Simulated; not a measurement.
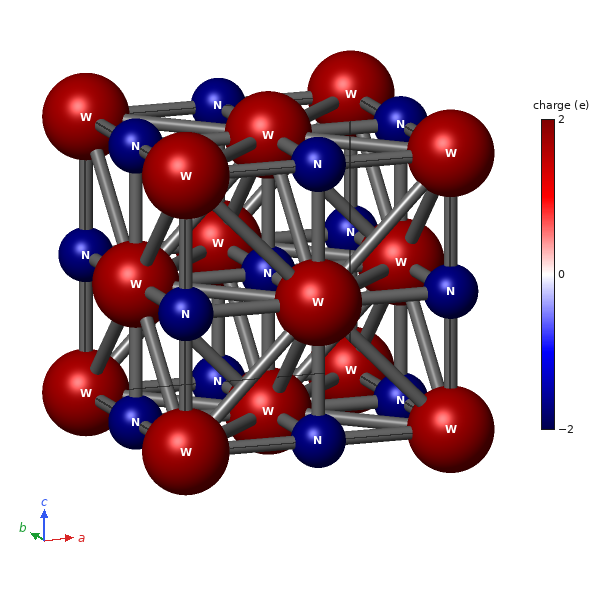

The figure gives a ball-and-stick picture of the atoms, viewed slightly off an axis. The frame is the simulation cell; atoms at its boundary are shown with their periodic copies. The atoms of this WN cell are coloured by their Bader charge.

Computational set-up: DFT, PAW plane waves, PBEsol, plane waves to 420 eV, k-points on a 6×6×6 grid, cold smearing of 0.015 eV, no spin polarisation. The pressure of the cell is 57 GPa.

**Interpret the colouring.**

Most positive: W; most negative: N. Charges: about W +1.7 e; N -1.7 e.

The structure comes from a structure as deposited in the Crystallography Open Database, scaled to 101.4 % of the listed volume. The atoms were relaxed in a fixed cell with DFT, PAW plane waves, PBEsol.

At this level of theory the cell isn't at rest (compressed, at 57 GPa), so its distances can differ from those at equilibrium, the more so the softer the solid.

Cost: the run behind this (8 atoms in its input) needed 35 s of wall time on 2 threads (processor not recorded). Command: `dft run input.yaml --threads 2 --pin off --max-ram 3584MiB --backend cpu --events-out ev --progress --plain --runs-dir out`. The program was a development build.
